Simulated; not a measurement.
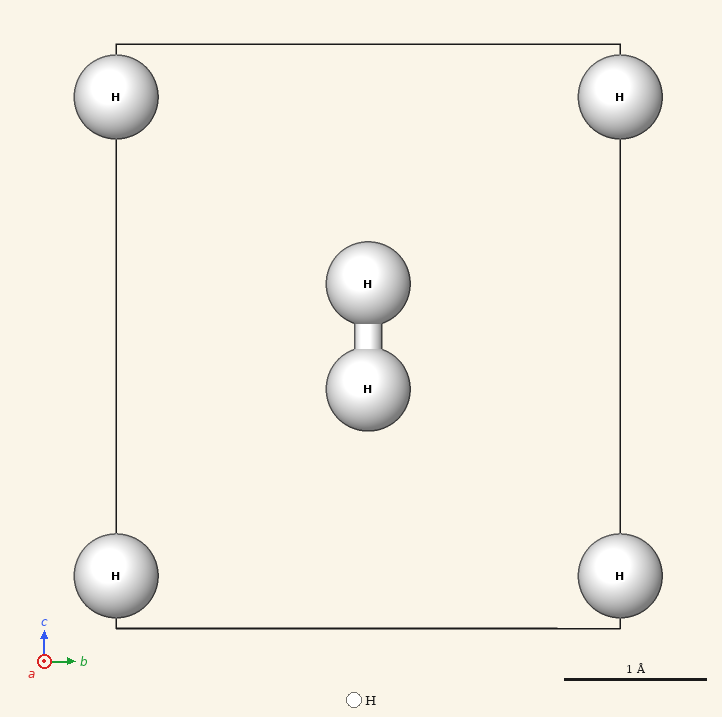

Ball-and-stick representation of a periodic structure, projected along the a axis. The outline marks the conventional unit cell.

Unit-cell dimensions: a = 3.552 Å, b = 3.552 Å, c = 4.117 Å, α = 90.00°, β = 90.00°, γ = 90.00°.

Sticks mark H–H up to 0.85 Å (cut-off distances).

The composition is H.

Question: What lattice type does the structure have?

Answer: Body-centred tetragonal.

Question: What lies around H?

Answer: One H at about 0.7 Å.

Question: Is the bonded network molecular, chain-like, layered or three-dimensional?

Answer: The bonds build separate H2 groups.

The cell started as a structure listed in the Materials Project. The cell was then strained or its atoms displaced on purpose. It was run through an electronic-structure code as a DFT input.

Run time: the r2SCAN single point behind this (2 atoms in its input) needed 2.2 s on one thread (processor not recorded). The program was a development build.
